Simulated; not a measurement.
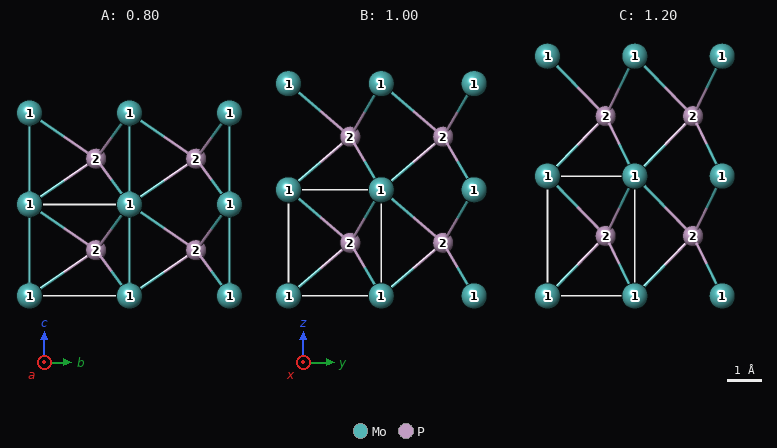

Crystalline MoP (P-6m2): the ratio of the cell's length along z to its lengths across, counted as 1 for the reference, is changed at fixed volume (a c/a path), with the atoms kept at their fractional coordinates. x, y and z are the Cartesian axes of the input. The picture is a ball-and-stick view of the cell of the calculation, repeated 2 × 2 × 2 with one cell outlined, seen along the a axis.

Method: DFT LDA, scalar-relativistic, plane waves, PAW. Set-up: plane-wave cutoff 420 eV; k-point mesh 18 × 18 × 16; occupations gaussian; smearing width 0.15 eV; no spin polarisation. Energies (free energies at the smearing named) are counted from the cell as listed in its source, which wasn't relaxed.

### Order these geometries by energy, lowest first.

Lowest first: B (the relative ratio 1.00, 0 meV/atom), C (the relative ratio 1.20, 229 meV/atom), A (the relative ratio 0.80, 315 meV/atom). Over the whole scan: the lowest computed point lies at the relative ratio 1.00 (0 meV/atom). At the ends of the scan the energy is 315 meV/atom (0.80) and 229 meV/atom (1.20). The unrelaxed reference is under a pressure of −7.2 GPa. The distortion keeps the space group P-6m2. At the relative ratio 0.80 the cell of the drawing goes a 3.223 → 3.472 Å, b 3.223 → 3.472 Å, c 3.191 → 2.750 Å.

Timing: 8 of the runs behind this (LDA single point; inputs of 2 atoms) needed 11 to 17 s of wall time each (median 13 s), on one thread (processor not recorded). The program was a development build.
